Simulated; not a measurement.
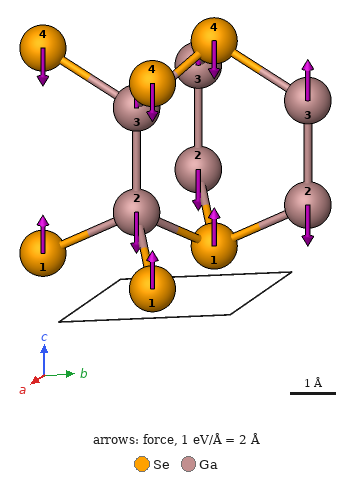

Starting geometry of a slab of composition GaSe with the computed forces as purple arrows. The picture is a ball-and-stick view of the cell of the calculation, outlined in the plane, without the vacuum, seen slightly off an axis.

Case: biaxial strain +0.040, atoms relaxed.

Level of theory: DFT PBE+D3(BJ), scalar-relativistic, plane waves, PAW.

Input
```yaml
crystal:
  lattice:
    - [3.9211152685, 0.0, 0.0]
    - [-1.9605576342, 3.3957854337, 0.0]
    - [0.0, 0.0, 35.5902716592]
  atoms:
    - { symbol: Se, position: [0.3333333333, 0.6666666667, 0.432460585] }
    - { symbol: Ga, position: [0.6666666667, 0.3333333333, 0.465658908] }
    - { symbol: Ga, position: [0.6666666667, 0.3333333333, 0.5343706262] }
    - { symbol: Se, position: [0.3333333333, 0.6666666667, 0.5675681421] }
  periodic: [true, true, false]
basis:
  ecutwfc: 420
kpoints:
  mp_grid: { grid: [9, 9, 1] }
  band_path:
    path:
      - [0, 0, 0]
      - [0.5, 0, 0]
      - [0.3333333333333, 0.3333333333333, 0]
      - [0, 0, 0]
    npoints: 8
hamiltonian:
  xc: pbe
  dispersion: d3bj
scf:
  occupations: { method: gaussian, width: 0.02 }
output:
  forces: true
  stress: true
  eigenvalues: true
  write_density: true
  write_potential: true
  elf: true
  volumetric_format: npy
relax:
  adjacent_minimum: "off"
  f_tol: 0.01
  max_steps: 40
```

Run as
```bash
dft run input.yaml --threads 2 --pin off --max-ram 6144MiB --backend cpu --events-out ev --progress --plain --runs-dir out
```

Q: What follows when this structure is relaxed?

A: It isn't relaxed: the largest force vector, on Ga atoms, is 0.49 eV/Å. The final displacements follow the starting forces only in part (cosine between the two patterns 0.73). The largest moves relative to the layer's centre, 0.065 Å, are those of Se1 and Se4. Se4 goes along the normal (−c). Largest moves by element: Se 0.065 Å, Ga 0.004 Å. The cell doesn't change. Near-neighbour distances that change, for instance: Ga3–Se4 2.554 → 2.522 Å, Ga2–Ga3 2.445 → 2.454 Å. After 4 geometry steps the energy has fallen by 31.9 meV per cell of the calculation. Largest force component: 0.49 eV/Å at the start, 0.00016 eV/Å at the end. The run took about 120 core-seconds on a shared host.
